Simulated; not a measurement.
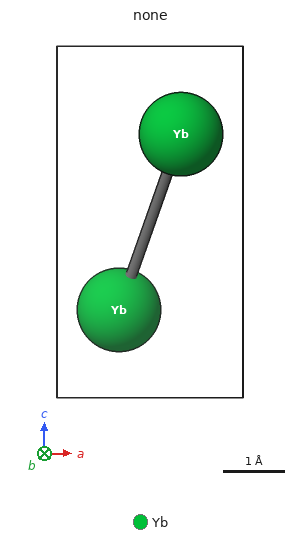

Solid Yb (set up in P6_3/mmc), relaxed (cell and atoms) with several dispersion corrections. The picture shows the result with none. Style: ball-and-stick. Shown: the cell of the calculation, along the b axis.

Computed with an electronic-structure code: PBEsol, built-in PAW. Set-up: plane-wave cutoff 420 eV; k-point mesh 8 × 8 × 4; occupations fermi-dirac; smearing width 0.05 eV; collinear spin; cell and atoms relaxed; force threshold 0.01 eV/Å.

```tsv
dispersion correction	volume (Å³/atom)	a (Å)	c (Å)
none	32.171	3.568	5.837
D3(BJ)-ATM	29.455	3.462	5.675
D4	?	?	?
D3(BJ)	29.104	3.448	5.653
```

### Fill in the missing row.

With D4 the volume falls between D3(BJ)-ATM (29.455) and none (32.171). The calculation gives 31.228 Å³/atom (a = 3.532 Å, c = 5.781 Å). In order of volume: D3(BJ) < D3(BJ)-ATM < D4 < none; the spread is 10.5 %.

Limits of the set-up: 4f states are treated without a Hubbard U.

Cost: 4 timed runs behind this (inputs of 2 atoms) needed 3.1 to 3.6 min of wall time each, on 2 threads of Intel Xeon at 2.5 GHz (Skylake/Cascade Lake). The hosts were shared, so the times are rough. The program was a development build.
